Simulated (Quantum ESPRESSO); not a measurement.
Single-point calculation of GaN (part 2 of 2)

The same run, continued: GaN (Fm-3m, 2 atoms in the cell); Kohn-Sham DFT of a periodic cell, PBE, SSSP 1.3 efficiency PBE, no spin polarisation (Quantum ESPRESSO 7.5); cutoff 952.4 eV, 11×11×11 k-mesh, fermi-dirac of 0.05 eV. The structure derives from a Materials Project entry. The volume is scaled by 0.98.

Geometry of the input (Å; fractional positions):
```
0.0000  2.1209  2.1209
2.1209  0.0000  2.1209
2.1209  2.1209  0.0000
Ga 0.0000  0.0000  0.0000
N  0.5000  0.5000  0.5000
```

The program's output, continued:
```
    -4.1704  -1.0128  -1.0128  -1.0128  -0.9186  -0.9186  12.5314  12.5314
    12.5314  15.1396  27.5937  27.5937  28.6830  28.6834  28.6834

          k = 0.0643 0.0643-0.0643 (  1273 PWs)   bands (ev):

    -4.0113  -1.0188  -1.0045  -1.0045  -0.9293  -0.9293  11.5009  12.5476
    12.5476  15.9908  25.4804  26.9451  26.9451  28.7241  28.7516

          k = 0.1286 0.1286-0.1286 (  1290 PWs)   bands (ev):

    -3.5476  -1.0347  -1.0155  -1.0155  -0.9240  -0.9240   9.6889  12.5976
    12.5976  17.2010  23.5029  25.3929  25.3929  28.4476  29.5983

          k = 0.1928 0.1928-0.1928 (  1287 PWs)   bands (ev):

    -2.8285  -1.0690  -1.0690  -1.0547  -0.8770  -0.8770   7.7947  12.6793
    12.6793  17.8940  22.4253  23.8822  23.8822  28.3965  31.0897

          k = 0.2571 0.2571-0.2571 (  1272 PWs)   bands (ev):

    -1.9797  -1.1238  -1.1238  -1.0723  -0.8272  -0.8272   6.0961  12.7731
    12.7731  17.9071  22.2047  22.7500  22.7500  28.7048  33.0597

          k = 0.3214 0.3214-0.3214 (  1266 PWs)   bands (ev):

    -1.3106  -1.1568  -1.1568  -1.0812  -0.7967  -0.7967   4.9811  12.8384
    12.8384  17.7242  22.1445  22.1445  22.2715  29.1245  35.1721

          k = 0.1286 0.0000-0.0000 (  1279 PWs)   bands (ev):

    -3.9617  -1.0266  -0.9958  -0.9958  -0.9563  -0.9101  11.5986  12.3229
    12.3229  16.2879  25.7325  26.1433  26.6798  26.6798  30.4545

          k = 0.1928 0.0643-0.0643 (  1288 PWs)   bands (ev):

    -3.6115  -1.0412  -1.0104  -0.9862  -0.9508  -0.8998  10.2482  12.1640
    12.3950  17.3247  23.8337  24.4852  25.9941  27.2136  30.6777

          k = 0.2571 0.1286-0.1286 (  1283 PWs)   bands (ev):

    -3.0070  -1.0723  -1.0411  -1.0178  -0.8848  -0.8620   8.4657  12.1214
    12.4833  18.1897  22.1083  23.4914  24.8722  28.0203  30.8923

          k = 0.3214 0.1928-0.1928 (  1279 PWs)   bands (ev):

    -2.2793  -1.1232  -1.0716  -1.0211  -0.8173  -0.7704   6.7254  12.2142
    12.4317  18.4787  21.0207  23.2202  23.7155  28.7517  31.8452

          k = 0.3857 0.2571-0.2571 (  1268 PWs)   bands (ev):

    -1.7298  -1.1632  -1.1191  -0.9629  -0.7915  -0.5495   5.3816  12.2540
    12.4198  18.3883  20.5307  22.8316  23.3508  29.4774  33.2548

          k =-0.2571-0.3857 0.3857 (  1272 PWs)   bands (ev):

    -1.5769  -1.1821  -1.1423  -0.9387  -0.7963  -0.4195   4.9723  12.0157
    12.6725  18.3478  20.5415  22.3948  23.4278  29.9008  34.3850

          k =-0.1928-0.3214 0.3214 (  1276 PWs)   bands (ev):

    -1.8287  -1.1594  -1.1329  -0.9856  -0.8314  -0.6139   5.7618  11.8075
    12.8822  18.4808  20.9439  22.5155  23.3540  29.7505  32.6541

          k =-0.1286-0.2571 0.2571 (  1285 PWs)   bands (ev):

    -2.4955  -1.1028  -1.0930  -1.0304  -0.8860  -0.7631   7.2764  11.7087
    12.9755  18.5135  21.6782  23.2370  23.3903  29.5751  30.5756

          k =-0.0643-0.1928 0.1928 (  1286 PWs)   bands (ev):

    -3.2189  -1.0483  -1.0344  -1.0305  -0.9433  -0.8479   9.0177  11.7788
    12.9306  17.9526  22.8999  23.9202  24.5138  28.9946  29.6280

          k =-0.0000-0.1286 0.1286 (  1283 PWs)   bands (ev):

    -3.7542  -1.0294  -1.0040  -0.9882  -0.9725  -0.9028  10.5849  12.0858
    12.7714  16.8843  24.5012  25.0601  26.1565  28.0607  29.4394

          k = 0.2571 0.0000-0.0000 (  1303 PWs)   bands (ev):

    -3.4080  -1.0637  -0.9837  -0.9466  -0.9466  -0.8874  10.2295  11.7706
    11.7706  17.8602  22.7600  23.7798  26.2012  26.2012  33.4203

          k = 0.3214 0.0643-0.0643 (  1290 PWs)   bands (ev):

    -2.9936  -1.0828  -0.9726  -0.9459  -0.8541  -0.8404   9.0507  11.5257
    11.6566  18.1094  21.7573  22.9669  25.8426  26.6855  33.9369

          k = 0.3857 0.1286-0.1286 (  1278 PWs)   bands (ev):

    -2.5102  -1.0968  -0.9871  -0.9662  -0.8079  -0.5533   7.4964  11.4351
    11.4894  18.0294  21.0686  22.9758  25.0379  27.6165  34.0515

          k = 0.4500 0.1928-0.1928 (  1269 PWs)   bands (ev):

    -2.1464  -1.1118  -1.0382  -0.9498  -0.7827  -0.0690   6.0959  10.9750
    11.6724  18.0171  20.5701  23.5285  24.1489  28.7591  34.1537

          k =-0.1928-0.4500 0.4500 (  1268 PWs)   bands (ev):

    -1.9615  -1.1231  -1.0801  -0.9422  -0.7894   0.2716   5.3760  10.4806
    12.0329  18.2931  20.3091  23.4403  23.8194  30.2581  33.7151

          k =-0.1286-0.3857 0.3857 (  1271 PWs)   bands (ev):

    -1.9427  -1.1212  -1.0995  -0.9668  -0.8253   0.0276   5.7925  10.1516
    12.4752  18.9233  20.1986  23.0651  23.5352  31.7277  32.8486

          k =-0.0643-0.3214 0.3214 (  1284 PWs)   bands (ev):

    -2.1820  -1.1015  -1.0921  -1.0208  -0.8771  -0.4392   6.9638  10.1590
    12.8575  19.6443  20.2724  23.0194  23.1221  30.8392  31.8628

          k = 0.0000-0.2571 0.2571 (  1277 PWs)   bands (ev):

    -2.6966  -1.0701  -1.0640  -1.0483  -0.9248  -0.7105   8.1653  10.7146
    13.0335  19.0222  21.6105  22.9344  23.6448  29.4855  31.1891

          k = 0.3857 0.0000-0.0000 (  1283 PWs)   bands (ev):

    -2.8382  -1.1125  -0.8738  -0.8738  -0.8576  -0.6474   8.9369  11.0660
    11.0660  17.0547  22.2480  22.3214  26.3765  26.3765  36.1005

          k = 0.4500 0.0643-0.0643 (  1282 PWs)   bands (ev):

    -2.6327  -1.1281  -0.8927  -0.8603  -0.8046  -0.1622   7.9722  10.6477
    10.8466  16.3067  21.8616  22.7729  26.2446  26.8836  36.6696

          k = 0.5143 0.1286-0.1286 (  1266 PWs)   bands (ev):

    -2.4426  -1.1240  -0.9367  -0.8743  -0.7731   0.4924   6.8487   9.8371
    10.9110  16.3274  21.6611  23.3404  25.6276  27.6131  37.3853

          k =-0.1286-0.5143 0.5143 (  1270 PWs)   bands (ev):

    -2.2809  -1.1051  -0.9880  -0.9057  -0.7769   0.9806   6.1173   8.9640
    11.2467  16.8181  21.5551  23.8141  24.8415  28.5318  36.0389

          k =-0.0643-0.4500 0.4500 (  1275 PWs)   bands (ev):

    -2.1491  -1.0802  -1.0356  -0.9533  -0.8076   0.8259   6.2359   8.4548
    11.7841  17.6074  21.4065  23.6165  24.0840  30.1584  33.7450

          k =-0.0000-0.3857 0.3857 (  1272 PWs)   bands (ev):

    -2.0825  -1.0717  -1.0666  -1.0086  -0.8474   0.1731   6.7207   8.8166
    12.3889  18.7048  20.9066  23.0954  23.4661  31.9162  32.3358

          k = 0.5143 0.0000-0.0000 (  1274 PWs)   bands (ev):

    -2.6632  -1.1577  -0.8302  -0.7977  -0.7977   0.4343   7.5733  10.4377
    10.4377  14.9110  21.3586  23.6864  26.8909  26.8909  37.7194

          k = 0.5785 0.0643-0.0643 (  1269 PWs)   bands (ev):

    -2.6197  -1.1630  -0.8490  -0.7891  -0.7630   1.1306   6.8436   9.7113
    10.3401  14.7013  21.2884  24.1357  26.8063  27.2262  38.5473

          k =-0.0643-0.5785 0.5785 (  1270 PWs)   bands (ev):

    -2.5129  -1.1417  -0.8952  -0.8236  -0.7605   1.6105   6.5355   8.3742
    10.5705  15.4098  21.6693  24.2711  26.1650  27.4858  37.6170

          k =-0.0000-0.5143 0.5143 (  1276 PWs)   bands (ev):

    -2.3509  -1.1040  -0.9609  -0.8879  -0.7820   1.4780   7.1112   7.1184
    11.0869  16.4121  21.9529  24.0054  25.1985  28.2803  35.4013

          k = 0.6428-0.0000 0.0000 (  1274 PWs)   bands (ev):

    -2.6865  -1.1846  -0.8140  -0.7479  -0.7479   1.7283   6.2425  10.0721
    10.0721  13.6971  20.8820  24.7109  27.3245  27.3245  39.6382

          k =-0.0000-0.6428 0.6428 (  1264 PWs)   bands (ev):

    -2.6493  -1.1761  -0.8328  -0.7619  -0.7457   1.9496   6.1124   9.3416
    10.1538  14.1743  21.0820  24.7452  27.0714  27.3403  39.9799

          k = 0.2571 0.1286 0.0000 (  1282 PWs)   bands (ev):

    -3.2079  -1.0567  -1.0323  -0.9753  -0.9446  -0.8398   9.3298  11.4689
    12.5331  18.1755  22.4753  23.3500  25.3269  27.4327  31.9609

          k = 0.3214 0.1928-0.0643 (  1281 PWs)   bands (ev):

    -2.6395  -1.0781  -1.0347  -1.0165  -0.8885  -0.7049   7.9245  11.0219
    12.5645  18.8321  21.0929  22.9693  24.3695  28.3729  32.4564

          k = 0.3857 0.2571-0.1286 (  1279 PWs)   bands (ev):

    -2.1276  -1.1156  -1.0644  -0.9889  -0.8288  -0.4054   6.4312  10.9114
    12.3797  19.0756  20.1232  23.2822  23.5867  29.5096  32.9065

          k =-0.2571-0.3857 0.5143 (  1259 PWs)   bands (ev):

    -1.8830  -1.1459  -1.0877  -0.9508  -0.7969   0.0033   5.3827  10.9610
    12.1542  19.1927  19.5471  23.1528  23.6987  30.6228  32.9193

          k = 0.3857 0.1286-0.0000 (  1284 PWs)   bands (ev):

    -2.6742  -1.0979  -0.9659  -0.8779  -0.8735  -0.5660   8.2695  10.7007
    11.6447  17.6934  21.7552  22.4303  25.5601  27.1920  35.1422

          k = 0.4500 0.1928-0.0643 (  1274 PWs)   bands (ev):

    -2.3888  -1.0985  -0.9940  -0.9059  -0.8135  -0.0445   7.1497  10.1613
    11.3530  17.5874  21.4392  22.7314  24.9824  28.1631  35.3925

          k =-0.1928-0.4500 0.5785 (  1272 PWs)   bands (ev):

    -2.2047  -1.0973  -1.0205  -0.9344  -0.7854   0.5519   6.1122   9.7801
    11.1384  17.8469  20.9591  23.4426  24.3926  29.3143  34.1354

          k =-0.1286-0.3857 0.5143 (  1269 PWs)   bands (ev):

    -2.1131  -1.1021  -1.0268  -0.9635  -0.7908   0.7274   5.8099   9.4011
    11.3614  18.3231  20.6120  23.7108  23.9298  30.8479  32.3682

          k =-0.0643-0.3214 0.4500 (  1267 PWs)   bands (ev):

    -2.1221  -1.0927  -1.0327  -0.9877  -0.8240   0.2656   6.4475   9.2911
    11.8615  18.9080  20.4169  23.1532  23.8699  30.7446  32.7989

          k = 0.0000-0.2571 0.3857 (  1283 PWs)   bands (ev):

    -2.2913  -1.0637  -1.0574  -0.9983  -0.8693  -0.3348   7.3152   9.8202
    12.3595  19.2550  20.4641  22.7264  23.9697  29.3754  34.1491

          k = 0.5143 0.1286 0.0000 (  1266 PWs)   bands (ev):

    -2.5525  -1.1368  -0.9040  -0.8132  -0.7979   0.4822   7.3272  10.0295
    10.4193  15.8637  21.7420  23.1991  26.0649  27.4915  37.1205

          k =-0.1286-0.5143 0.6428 (  1271 PWs)   bands (ev):

    -2.4501  -1.1206  -0.9393  -0.8528  -0.7675   1.1449   6.7201   9.0567
    10.1874  16.3301  21.9028  23.4550  25.4041  28.2746  35.9292

          k =-0.0643-0.4500 0.5785 (  1269 PWs)   bands (ev):

    -2.3316  -1.0889  -0.9786  -0.9159  -0.7694   1.4061   6.5963   8.0363
    10.5014  17.1080  21.8864  23.7547  24.6039  29.1403  34.0169

          k = 0.0000-0.3857 0.5143 (  1270 PWs)   bands (ev):

    -2.2111  -1.0708  -0.9996  -0.9812  -0.7957   1.0039   6.6987   7.9901
    11.1262  17.9901  21.4080  23.3910  24.2342  30.6903  32.2280

          k =-0.0643-0.5785 0.7071 (  1279 PWs)   bands (ev):

    -2.5995  -1.1602  -0.8604  -0.7923  -0.7479   1.6946   6.4271   9.4958
     9.6436  14.9090  21.3725  24.4279  26.2419  27.8392  38.0026

          k =-0.0000-0.5143 0.6428 (  1270 PWs)   bands (ev):

    -2.5000  -1.1293  -0.9074  -0.8477  -0.7482   1.8146   6.6207   8.2452
     9.8649  15.9322  21.8717  24.3299  25.2024  28.3541  35.9601

          k =-0.1928-0.4500 0.7071 (  1269 PWs)   bands (ev):

    -2.3132  -1.0752  -1.0206  -0.9059  -0.7979   0.6525   6.8697   9.0665
    10.6723  17.8308  21.7164  22.5693  24.7467  29.3122  34.0632

          k =-0.1286-0.3857 0.6428 (  1265 PWs)   bands (ev):

    -2.2795  -1.0585  -1.0123  -0.9566  -0.7707   1.2217   6.5627   8.5532
    10.0727  18.1554  21.4628  23.2653  24.3085  30.6132  32.1812

          k =-0.0643-0.4500 0.7071 (  1257 PWs)   bands (ev):

    -2.4173  -1.0875  -0.9648  -0.9014  -0.7480   1.6391   6.8975   8.6415
     8.9487  17.1517  22.4596  23.2198  24.4856  29.4565  33.9598

          k = 0.0000-0.3857 0.6428 (  1261 PWs)   bands (ev):

    -2.3556  -1.0429  -0.9833  -0.9743  -0.7481   1.6699   7.4713   7.5287
     9.1698  17.9182  22.3110  23.5385  23.6746  30.6236  32.2205

     the Fermi energy is    13.4010 ev

!    total energy              =    -298.11389230 Ry
     estimated scf accuracy    <          2.4E-10 Ry
     smearing contrib. (-TS)   =      -0.00000144 Ry
     internal energy E=F+TS    =    -298.11389086 Ry

     The total energy is F=E-TS. E is the sum of the following terms:
     one-electron contribution =     -70.19598460 Ry
     hartree contribution      =      56.70684309 Ry
     xc contribution           =     -43.98044167 Ry
     ewald contribution        =    -128.63610964 Ry
     one-center paw contrib.   =    -112.00819804 Ry

     convergence has been achieved in  22 iterations

     Forces acting on atoms (cartesian axes, Ry/au):

     atom    1 type  1   force =     0.00000000    0.00000000   -0.00000000
     atom    2 type  2   force =     0.00000000    0.00000000    0.00000000

     Total force =     0.000000     Total SCF correction =     0.000000

     Computing stress (Cartesian axis) and pressure

          total   stress  (Ry/bohr**3)                   (kbar)     P=       36.67
   0.00024930   0.00000000   0.00000000           36.67        0.00        0.00
   0.00000000   0.00024930   0.00000000            0.00       36.67        0.00
   0.00000000   0.00000000   0.00024930            0.00        0.00       36.67

=------------------------------------------------------------------------------=
   JOB DONE.
=------------------------------------------------------------------------------=
```

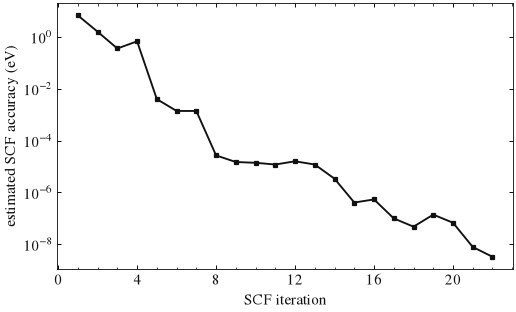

**Figure 1.** Convergence of the self-consistent field: estimated SCF accuracy against the iteration. The field takes 22 iterations in all.

Key numbers:

| quantity | value |
| --- | --- |
| outcome | converged |
| space group (tolerance 0.01 Å) | Fm-3m (225) |
| electrons treated | 18 |
| free energy | −4056.0461 eV |
| Fermi energy | 13.401 eV |
| gap on the k-point mesh | 0.66 eV |
| pressure | 3.67 GPa |
| largest force (length of the vector) | under 0.001 eV/Å |
| wall time | 20 s |
| peak memory | 0.16 GiB |
